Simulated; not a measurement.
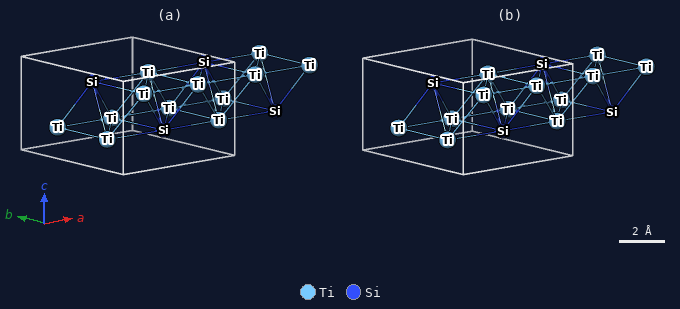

The structure of a crystal of Ti3Si (set up in P6_3/mmc) before (left) and after (right) a relaxation, at one scale.

Style: ball-and-stick. Shown: the cell of the calculation, repeated 2 × 1 × 1 with one cell outlined, from a free direction.

Case: relaxed at 8 GPa.

The calculation used DFT LDA, scalar-relativistic, plane waves, PAW.

Input
```yaml
crystal:
  lattice:
    - [5.5158334964, 0.0, 0.0]
    - [-2.7579167482, 4.7768519309, 0.0]
    - [0.0, 0.0, 4.4524528783]
  atoms:
    - { symbol: Ti, position: [0.3427272437, 0.1713636219, 0.75] }
    - { symbol: Ti, position: [0.8286363781, 0.1713636219, 0.75] }
    - { symbol: Ti, position: [0.8286363781, 0.6572727563, 0.75] }
    - { symbol: Ti, position: [0.6572727563, 0.8286363781, 0.25] }
    - { symbol: Ti, position: [0.1713636219, 0.8286363781, 0.25] }
    - { symbol: Ti, position: [0.1713636219, 0.3427272437, 0.25] }
    - { symbol: Si, position: [0.3333333333, 0.6666666667, 0.75] }
    - { symbol: Si, position: [0.6666666667, 0.3333333333, 0.25] }
basis:
  ecutwfc: 420
kpoints:
  mp_grid: { grid: [6, 6, 8] }
hamiltonian:
  xc: lda
scf:
  occupations: { method: fermi_dirac, width: 0.15 }
output:
  forces: true
  stress: true
  eigenvalues: true
relax:
  adjacent_minimum: "off"
  f_tol: 0.001
  max_steps: 60
  cell: { stress_tol: 0.02, p_target: 8.0 }
```

Launched with:
```bash
dft run input.yaml --threads 2 --pin off --max-ram 6144MiB --backend cpu --events-out ev --progress --plain --runs-dir out
```

**Summarise the run.**

The energy rises by 0.135 eV per cell of the calculation in 5 accepted moves (7 points after the start). With the target pressure of 8 GPa, the enthalpy E + pV changes by −0.145 eV per cell of the calculation. The pressure goes from 0.00 to 8.00 GPa. The SCF was repeated twice at an unchanged geometry on a basis and grid sized afresh for the cell, which shifted the energy by 1.3 meV per cell of the calculation at most. No atom moves by more than 0.005 Å relative to the cell. Cell: a = b 5.516 → 5.421 Å (−1.7 %), c 4.452 → 4.389 Å (−1.4 %). Volume −4.8 %. Some distances before and after: Ti1–Ti2 2.836 → 2.786 Å, Ti1–Si7 2.758 → 2.711 Å, Ti1–Ti2 (another image) 2.680 → 2.635 Å, Ti1–Ti5 2.763 → 2.721 Å. The space group stays P6_3/mmc (No. 194). The run took 44 s on 2 threads of AMD EPYC 7R43 64-Core Processor (Zen 3), with other jobs on the host, peak memory 0.56 GiB.
